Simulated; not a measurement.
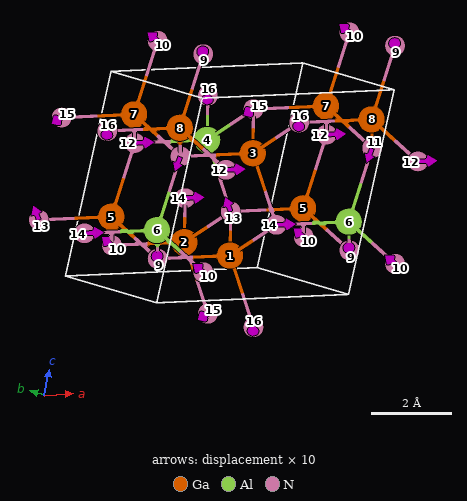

This is a relaxation of solid AlGa$_{3}$N$_{4}$ (set up in P6_3mc). The starting structure is drawn; purple arrows show the displacements, 10 times their true length.

Style: ball-and-stick. Shown: the cell of the calculation, slightly off an axis.

Case: 2 of 8 Ga sites taken by Al, cell and atoms relaxed.

Level of theory: DFT PBE, scalar-relativistic, plane waves, PAW. Set-up: plane-wave cutoff 420 eV; k-point mesh 6 × 6 × 6; occupations gaussian; smearing width 0.02 eV; no spin polarisation; cell and atoms relaxed; force threshold 0.015 eV/Å; at most 60 steps.

> Atoms of which element are displaced furthest, and by how much?

Nitrogen: up to 0.057 Å, against 0.008 Å for gallium.

> What happened in the run?

The largest moves relative to the cell, 0.057 Å, are those of N12 and N14. N12 goes along +a. Largest moves by element: N 0.057 Å, Ga 0.008 Å. Al stays in place. The drawn cell changes at constant volume: a 5.187 → 5.196 Å (+0.2 %), b = c 6.393 → 6.389 Å (−0.1 %). Among the contacts that change: Al4–N12 1.960 → 1.906 Å, Al4–N13 1.951 → 1.906 Å, Ga1–N9 1.960 → 1.978 Å, Ga1–N13 1.951 → 1.969 Å. Among the angles between lasting bonds that change: N10–Ga7–N11 110.0° → 112.0°. The space group stays P6_3mc (No. 186). After 3 accepted moves (4 points after the start) the energy has fallen by 11.7 meV per atom. The largest force component goes from 0.99 to 0.0031 eV/Å. Pressure: 0.27 GPa at the start and −0.05 GPa at the end. The SCF was repeated once at an unchanged geometry on a basis and grid sized afresh for the cell, which shifted the energy by less than 0.05 meV per atom at most.

Time and hardware: the PBE cell relaxation behind this (16 atoms in its input) needed 2.2 min of wall time on 2 threads of Arm Neoverse V1, with a peak memory of 0.57 GiB. Launch command: `dft run input.yaml --threads 2 --pin off --max-ram 5120MiB --backend cpu --events-out ev --progress --plain --runs-dir out`. The host was shared with other jobs. The program was a development build.
